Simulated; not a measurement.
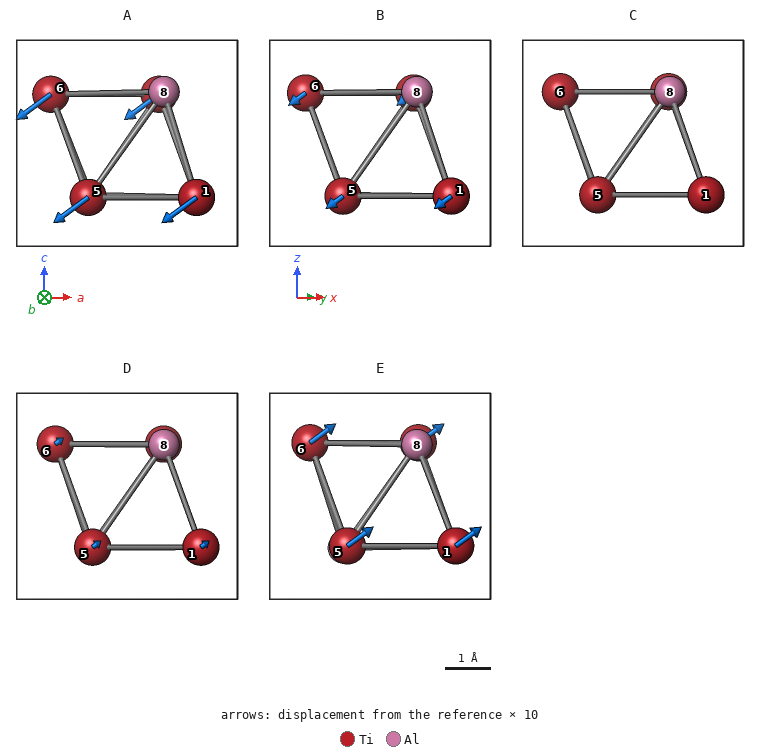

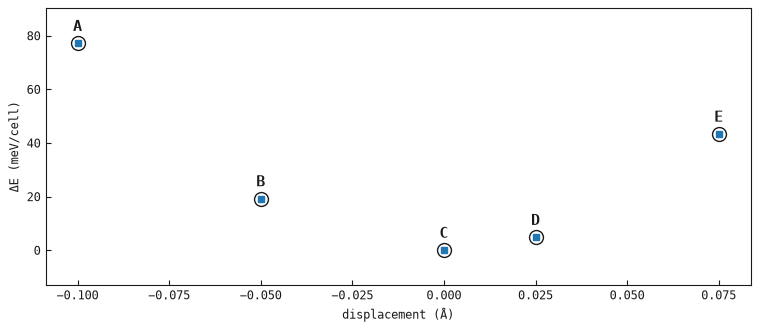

Energy scan for a crystal of Ti₃Al (P6_3/mmc), in which the whole Ti sublattice is shifted rigidly, along Cartesian [1 1 1], all else fixed. The lettered frames are marked on the plot. A ball-and-stick model of the cell of the calculation, seen along the b axis. Blue arrows: displacements from the reference.

Computed with DFT PBEsol, scalar-relativistic, plane waves, PAW. Set-up: plane-wave cutoff 420 eV; k-point mesh 12 × 12 × 10; occupations gaussian; smearing width 0.15 eV; no spin polarisation. Energies (free energies at the smearing named) are counted from the relaxed crystal.

> Describe the profile.

The lowest computed point lies at the displacement 0.00 Å (0.0 meV/cell). The end points stand at 77.1 meV/cell (−0.10 Å) and 43.3 meV/cell (0.075 Å). The curvature at zero is about 15 eV/Å² per cell. At the highest point the shortest interatomic distance is 2.72 Å, against 2.79 Å in the reference. The distortion takes the space group from P6_3/mmc to P1.

Cost: 5 of the runs behind this (PBEsol single point; inputs of 8 atoms) needed 6.1 to 62 s of wall time each (median 58 s), on 2 threads of AMD EPYC 9R45 (Zen 5). The hosts were shared, so the times are rough. The program was a development build.
